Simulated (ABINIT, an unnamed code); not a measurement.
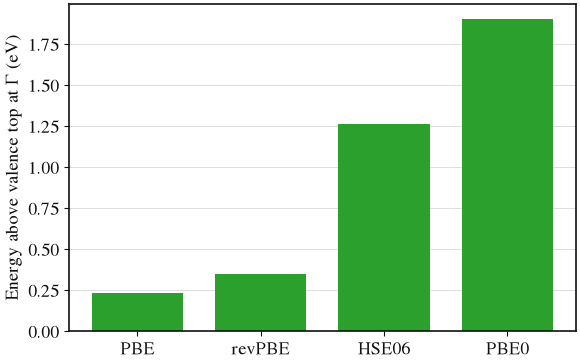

Lowest conduction level at Γ, counted from the valence-band top at Γ, by several methods on one cell of InGaN₂, space group P3m1, 4 atoms in the cell; a = 3.399 Å, c = 5.552 Å (hexagonal axes). All runs are without spin-orbit coupling and carry no moments.

### How do the methods rank at Γ?

From low to high: PBE 0.23, revPBE 0.35, HSE06 1.26, PBE0 1.90 eV.

```csv
method,program,Γ (eV)
PBE,unnamed code,0.23
revPBE,ABINIT,0.35
HSE06,unnamed code,1.26
PBE0,unnamed code,1.90
```

Settings. PBE: unnamed-code PAW, 9×9×5 k mesh, 420 eV cutoff, Fermi-Dirac smearing of 0.05 eV (unnamed code). revPBE: PseudoDojo NC SR PBE v0.4.1 standard, 7×7×4 k mesh, 1088 eV cutoff, Fermi-Dirac smearing of 0.05 eV (ABINIT 10.8.3 (patched build)). HSE06: unnamed-code PAW, 6×6×4 k mesh, 420 eV cutoff, Fermi-Dirac smearing of 0.05 eV (unnamed code). PBE0: unnamed-code PAW, 6×6×4 k mesh, 420 eV cutoff, Fermi-Dirac smearing of 0.05 eV (unnamed code).

These are four of the 8 methods that were run on this cell. The runs come from different programs and meshes, which adds differences of its own. The cell comes from a database of computed structures, and whether it is the stable form of this composition wasn't checked. LDA, GGA and most meta-GGA functionals understate gaps. HSE06 and PBE0: the k mesh is thin for exact exchange. HSE06 and PBE0: the PAW data sets were made with another functional. revPBE: the potentials were made for another functional.

Run times: 4 timed runs behind this (inputs of 4 atoms), on 1 to 2 threads of various AMD EPYC and Intel Xeon processors, plus one NVIDIA H100 GPU for 2 of the runs. For example: PBE single point in the unnamed code, 2.6 s on 2 threads. The hosts were shared, so the times are rough. The unnamed code was a development build.
